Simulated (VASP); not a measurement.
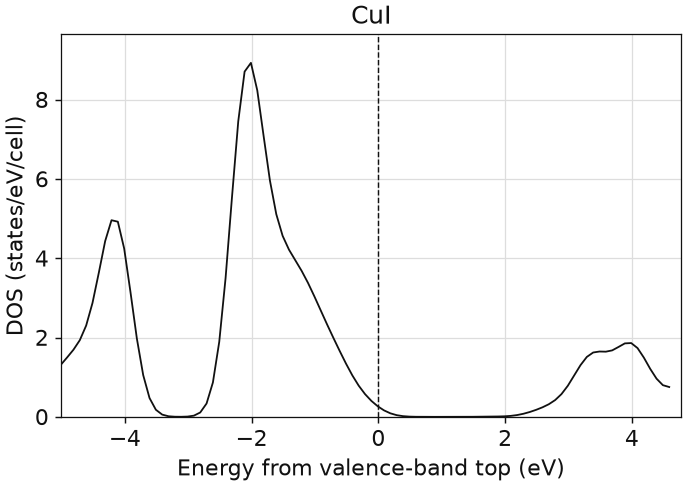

Density of states. Energies are counted from the top of the valence band. The DOS curve is built from the levels of the k mesh with Gaussians 0.55 eV wide, which also blur the band edges; ripples of that width can come from the mesh.

System: zincblende CuI, space group F-43m (No. 216), 2 atoms in the primitive cell; cubic a = 5.946 Å.

Computed with VASP: r2SCAN, VASP PAW PBE potentials, release 64 (Cu, I), no spin polarisation, no spin-orbit coupling, 8×8×8 k mesh, 520 eV cutoff, Gaussian smearing of 0.03 eV.

Question: Is there a gap at the Fermi level, and how wide?

Answer: There is a gap; over the k points computed it is 1.79 eV (direct to within 0.02 eV).

Question: Where is the tallest peak of the filled states in the window?

Answer: Within the window shown, the tallest peak of the filled states lies 2.0 eV under the valence-band top, at about 8.9 states per eV and cell.

The PAW data sets were made with another functional. Spin-orbit coupling is left out, which matters for I. LDA, GGA and most meta-GGA functionals understate gaps. The cell was derived from a database entry in an earlier step, so it needn't be the measured one.

The r2SCAN band structure behind this (2 atoms in its input) took 4.7 min of wall time on one MPI rank of Intel Xeon Platinum 8488C (Sapphire Rapids). Command: `mpirun -np 1 vasp_std > vasp.out`. The host was shared, so the time is rough.
